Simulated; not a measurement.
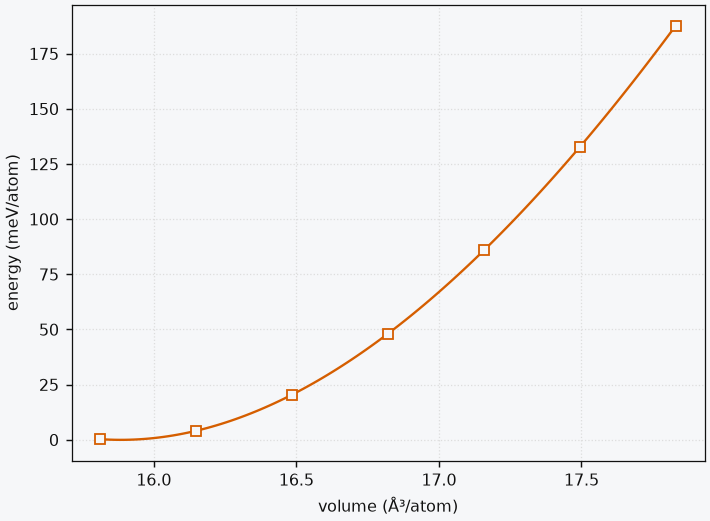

The picture above shows the energy against volume for W, space group Pbcm (No. 57).

Cell as given: a = 2.810 Å, b = 4.864 Å, c = 4.924 Å, α = 90.00°, β = 90.00°, γ = 90.00°; 4 atoms.

Computed with an electronic-structure code: all-electron LAPW DFT, no spin polarisation; energies at scaled volumes of the given cell, shape and fractions fixed, counted from the fit's minimum, third-order Birch-Murnaghan fit. Level: LDA.

| setting | value |
| --- | --- |
| k mesh | 9×6×6 |
| occupations | Fermi–Dirac |
| smearing width | 0.05 eV |
| potentials | all electron LAPW, scalar relativistic |
| program settings | basis error eV/atom 0.002 |

This calculation gives: equilibrium volume 15.88 Å³/atom and bulk modulus 308 GPa.

Now the level changes from LDA to r2SCAN. Predict the effect.

The equilibrium volume rises from 15.88 to 16.41 Å³/atom (+3.3 %) and the bulk modulus falls from 308 to 293 GPa (−4.9 %).

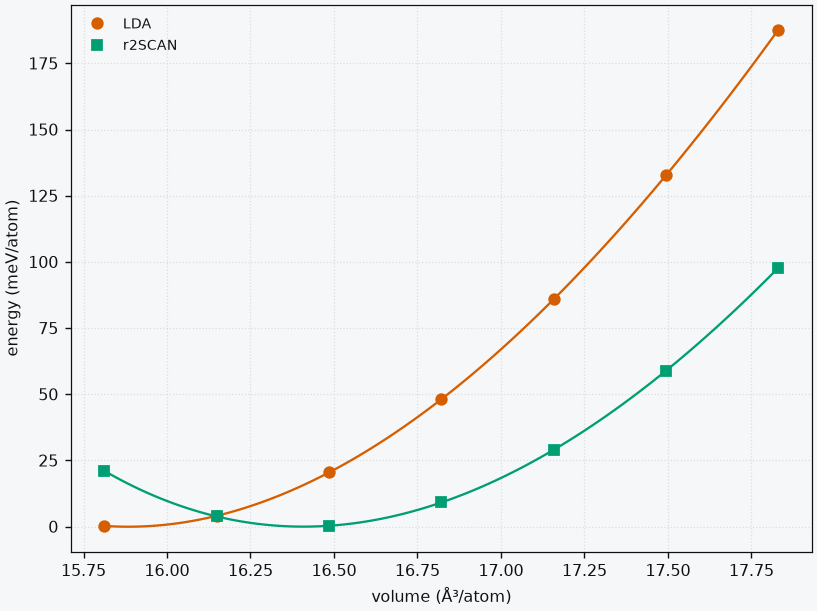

The two results together.

For both, limits of the calculation: the atomic fractions, and in a volume scan the shape, are frozen while scaling, which makes layered, chain and framework solids too stiff.

V0 and the bulk modulus come from third-order Birch–Murnaghan fits.

Wall times with 4 atoms in the input: LDA equation of state, 9 min; r2SCAN equation of state, 9.9 min. They ran on 2 threads of Arm Neoverse V2. This isn't a like-for-like benchmark. The hosts were shared, and the program was a development build.
